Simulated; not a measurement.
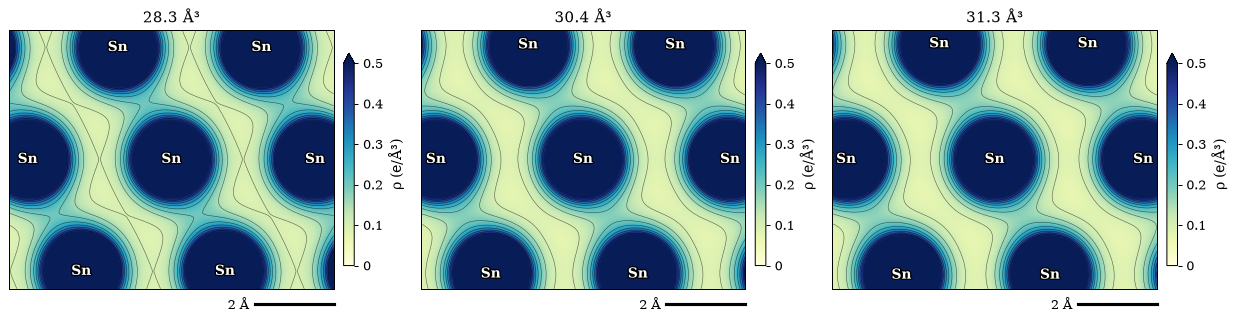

Sn. The valence pseudo-density of cells scaled evenly to different volumes (given per atom above each panel), on the (101̄) plane of each (indices in the axes of the cell below), at one length scale and on one colour scale.

Computed with DFT, PBE, PAW with the program's default frozen-core files, scalar-relativistic.

The density is the valence pseudo-density of a PAW calculation; it isn't the true density close to the nuclei.

The largest cell:

```
Sn
1.0
    -1.62195    1.62195    2.97283
     1.62195   -1.62195    2.97283
     1.62195    1.62195   -2.97283
Sn
1
Direct
  0.00000 0.00000 0.00000
```

| volume (Å³/atom) | Sn–Sn contact in the plane (Å) | ρ at its midpoint (e/Å³) | pressure (GPa) | 
| --- | --- | --- | --- |
| 28.33 | 3.139 | 0.203 | 0.1 | 
| 29.22 | 3.171 | ? | ? | 
| 30.40 | 3.213 | 0.182 | −2.7 | 
| 31.28 | 3.244 | 0.174 | −3.5 | 

What values belong in the row with question marks?

Over the known rows ln ρ falls by 1.47 per Å of Sn–Sn distance (a least-squares line), which gives 0.194 e/Å³ at 3.171 Å; the calculation gives 0.194 e/Å³. For the pressure, a straight line in volume between the neighbouring rows gives −1.1 GPa; the calculation gives −1.3.

Timing: 4 timed runs behind this needed 6.2 to 6.8 s of wall time each, on one thread of Intel Xeon 6975P-C (Granite Rapids). Launch command: `dft run input.yaml --threads 1 --pin off --max-ram 3072MiB --backend cpu --events-out ev --progress --plain --runs-dir out`. The hosts were shared with other jobs. The program was a development build.
